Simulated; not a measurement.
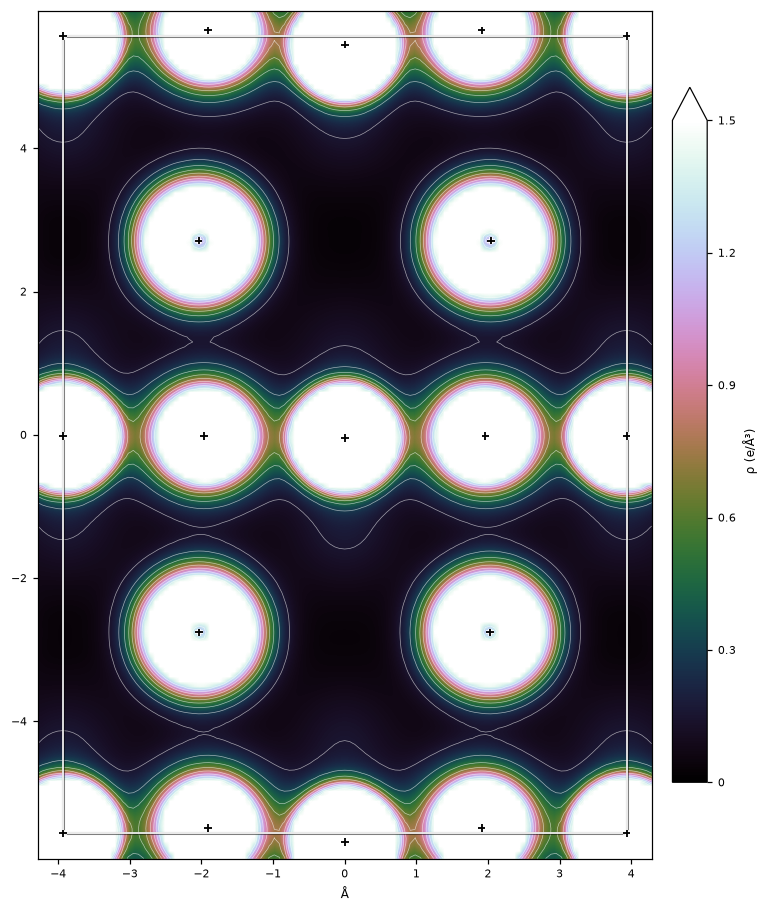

The valence charge density (pseudo) on a plane through atoms (crosses mark nuclei in the plane).

The calculation used DFT PBE, scalar-relativistic, plane waves, PAW.

Candidates:
A. Sr8Ti8O23 (cell charge +2, with a compensating background) (cell with a defect), a = 7.87 Å, b = 7.87 Å, c = 7.87 Å, α = 90.00°, β = 90.00°, γ = 90.00°. Computed without spin polarisation.
B. CdTe, a = 6.62 Å, b = 6.62 Å, c = 6.62 Å, α = 90.00°, β = 90.00°, γ = 90.00°. Space group F-43m.
C. LaTiO3, a = 5.65 Å, b = 7.93 Å, c = 5.57 Å, α = 90.00°, β = 90.00°, γ = 90.00°. Space group Pnma; computed without spin polarisation.

### Which system is this?

Candidate A: Sr8Ti8O23 on the (101) plane of the calculation cell, which holds Sr, Ti and O. Ti–O (1.93 Å): the density is about 0.75 e/Å³ at the midpoint. Ti–O (1.97 Å): ρ is about 0.67 e/Å³ halfway.

Run times: 3 timed runs behind this (inputs of 2 to 39 atoms) needed 11 s to 2.4 min of wall time each, on 2 to 8 threads of AMD EPYC 7R43 (Zen 3) or Intel Xeon 6975P-C (Granite Rapids). The hosts were shared, and the program was a development build.
